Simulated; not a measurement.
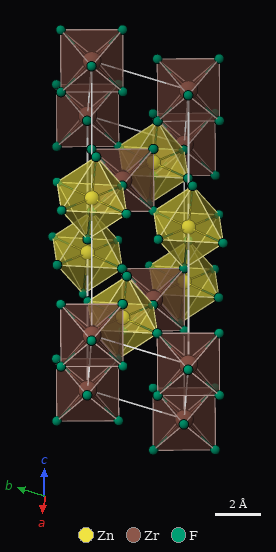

The starting point is a symmetric starting cell of ZrZnF6 (made from another compound by putting Zr in place of Rh). A polyhedral model of the conventional cell (3 times the calculation's cell), seen from a free direction. Lengths and directions refer to the drawn axes.

Method: DFT PBE, scalar-relativistic, plane waves, PAW. (plane-wave cutoff 420 eV; k-point mesh 6 × 6 × 6; occupations gaussian; smearing width 0.02 eV; no spin polarisation)

Change: The cell is strained by +0.9 % along c and −2.1 % across it (volume −3.4 %) and the F atoms are displaced by 0.12 Å relative to the cell: F7 0.12 Å roughly along [−1 −1 0]. No relaxation follows. The starting cell wasn't computed here and needn't be at equilibrium, so the pressure needn't be due to the change alone.

The input:
```yaml
crystal:
  lattice:
    - [2.5184768071, 1.4540432625, 4.7369410014]
    - [-2.5184768071, 1.4540432625, 4.7369410014]
    - [0.0, -2.9080865251, 4.7369410014]
  atoms:
    - { symbol: Zn, position: [0.5, 0.5, 0.5] }
    - { symbol: Zr, position: [0.0, 0.0, 0.0] }
    - { symbol: F, position: [0.4117353388, 0.0951880035, 0.7397725249] }
    - { symbol: F, position: [0.0951880035, 0.7397725249, 0.4117353388] }
    - { symbol: F, position: [0.2602274751, 0.5882646612, 0.9048119965] }
    - { symbol: F, position: [0.9048119965, 0.2602274751, 0.5882646612] }
    - { symbol: F, position: [0.5882646612, 0.9048119965, 0.2602274751] }
    - { symbol: F, position: [0.7397725249, 0.4117353388, 0.0951880035] }
basis:
  ecutwfc: 420
kpoints:
  mp_grid: { grid: [6, 6, 6] }
hamiltonian:
  xc: pbe
scf:
  occupations: { method: gaussian, width: 0.02 }
output:
  forces: true
  stress: true
  eigenvalues: true
```

Run as
```bash
dft run input.yaml --threads 1 --pin off --max-ram 2560MiB --backend cpu --events-out ev --progress --plain --runs-dir out
```

### What does the calculation give for the changed structure?

Some distances before and after: F–Zr 1.985 → 2.057 Å, F–Zn 2.082 → 2.019 Å. The space group stays R-3 (No. 148). The pressure is 0.9 GPa (not all of it need come from the change, since the unchanged cell can be under pressure at this level too). The principal stresses (compression positive) are 1.8 GPa along c and 0.4 GPa across it. The largest forces, 0.79 eV/Å, act on 6 atoms; on F4 it points roughly along [3 −1 1]. The forces mostly point back along the displacements (cosine −0.88).

The changed structure in the same view:

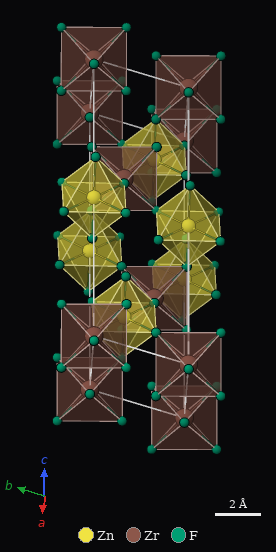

Run time: the PBE single point behind this (8 atoms in its input) took 4.6 s of wall time on one thread of Intel Xeon 6975P-C (Granite Rapids), with a peak memory of 0.61 GiB. The host was shared with other jobs. The program was a development build.
